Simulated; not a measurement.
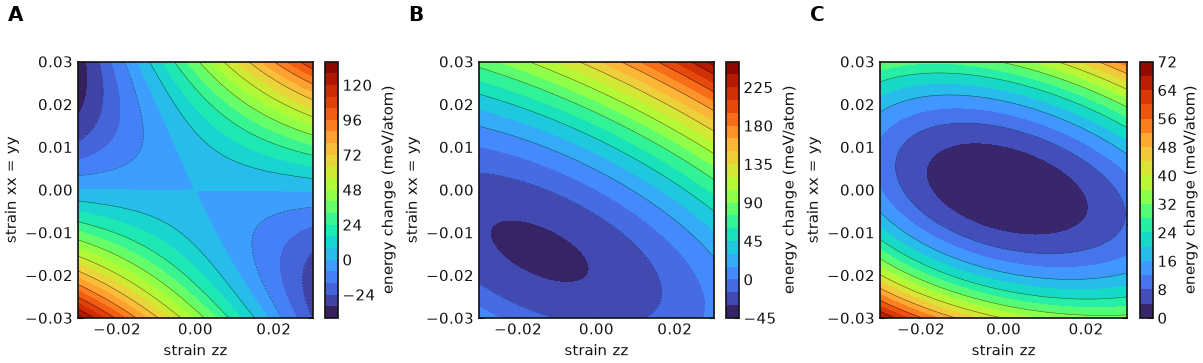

Each panel shows the map of the energy change over strain zz and strain xx = yy for one of these solids: Re, Fm-3m (No. 225), 15.4 Å³/atom; SiNi₂, P6_3/mmc (No. 194), 10.6 Å³/atom; W, Fm-3m (No. 225), 16.2 Å³/atom.

How it was computed, with an electronic-structure code: biaxial strain in the xy plane and strain along z of a crystal, fractional coordinates fixed, by plane-wave density functional theory with PAW datasets, free energies less that of the undisturbed cell. Level: r2SCAN, no spin polarisation.

### Which panel belongs to which solid?

A is W (energy change from −37 meV/atom to 132 meV/atom); B is Re (energy change from −33 meV/atom to 248 meV/atom); C is SiNi₂ (energy change from 0.00 meV/atom to 69.01 meV/atom).

For Re, limits of the calculation: reference crystal is not relaxed.

For SiNi₂, limits of the calculation: no spin polarisation, a magnetic state may lie lower.

Time and hardware: 73 of the runs behind this (r2SCAN single point) needed 2.4 to 38 s of wall time each (median 9.1 s), on 1 to 2 threads of various AMD EPYC, Arm Neoverse and Intel Xeon processors. The hosts were shared, so the times are rough. The program was a development build.
